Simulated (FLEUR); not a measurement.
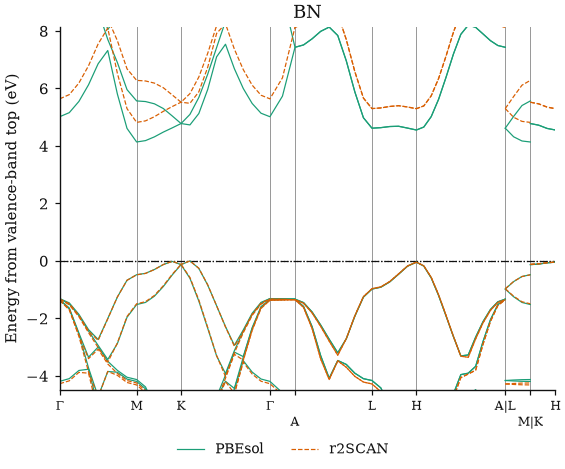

Band structures of layered hexagonal BN, space group P6_3/mmc, 4 atoms in the cell (a = 2.498 Å, c = 6.636 Å (hexagonal axes)), by two methods on the same cell. Each is counted from its own valence-band top.

**What changes from one method to the other?**

PBEsol gives a gap of 4.14 eV along the path and r2SCAN gives a gap of 4.82 eV along the path. Over the top 3 filled bands the two differ by 0.06 eV on average.

Settings. PBEsol: all-electron, no spin polarisation, no spin-orbit coupling, 12×12×4 k mesh, Fermi-Dirac smearing of 0.05 eV (FLEUR MaX-R8.1 (later development tree)). r2SCAN: all-electron, no spin polarisation, no spin-orbit coupling, 12×12×4 k mesh, Fermi-Dirac smearing of 0.05 eV (FLEUR).

Bands are joined in order of energy. LDA, GGA and most meta-GGA functionals understate gaps. r2SCAN: the meta-GGA is that of a development version, with a GGA for the radial functions and cores and without core tails.

Wall time of the runs with 4 atoms in the input: PBEsol band structure, 1.9 min on 4 MPI ranks of Intel Xeon at 2.5 GHz (Skylake/Cascade Lake); r2SCAN band structure, 2.9 min on one thread of Arm Neoverse V2. This isn't a like-for-like benchmark. The hosts were shared with other jobs.
